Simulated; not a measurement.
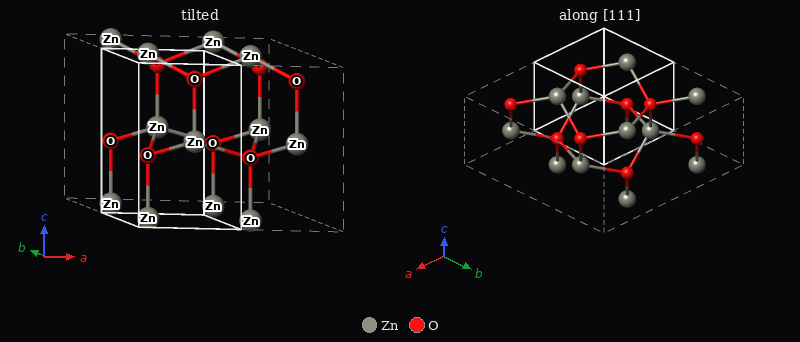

This ball-and-stick model is shown slightly off an axis and along [111]. A 2×2×1 array of cells is drawn; the conventional unit cell has the solid edges. Cell: a = 3.249 Å, b = 3.249 Å, c = 5.204 Å, α = 90.00°, β = 90.00°, γ = 120.00°.

What is this?

- This is ZnO.
- Its lattice is primitive hexagonal, its space group P6_3mc (No. 186).
- Among the common structure types it is wurtzite.
- Content of the cell: 2 Zn, 2 O (Z = 2).
- Zn sits among four O in a tetrahedral arrangement at about 2.0 Å. Around each O lie four Zn in a tetrahedral arrangement at about 2.0 Å.
- The bonds build a three-dimensional framework.

The cell started as a measured structure from the Crystallography Open Database. Earlier steps of the study, as a rule a relaxation of our own, may have changed the cell and positions, so they can lie some per cent off the listed ones. It was the input of a calculation with the program.

At this level of theory the run's own cell isn't at rest (compressed, at 5 GPa), so its distances can differ from those at equilibrium, the more so the softer the solid.

Time and hardware: a run of the PBE single point behind this (4 atoms in its input) took 0.49 s of wall time on 4 threads of Intel Xeon Platinum 8488C (Sapphire Rapids), with a peak memory of 0.4 GiB. The host was shared with other jobs. The program was a development build.
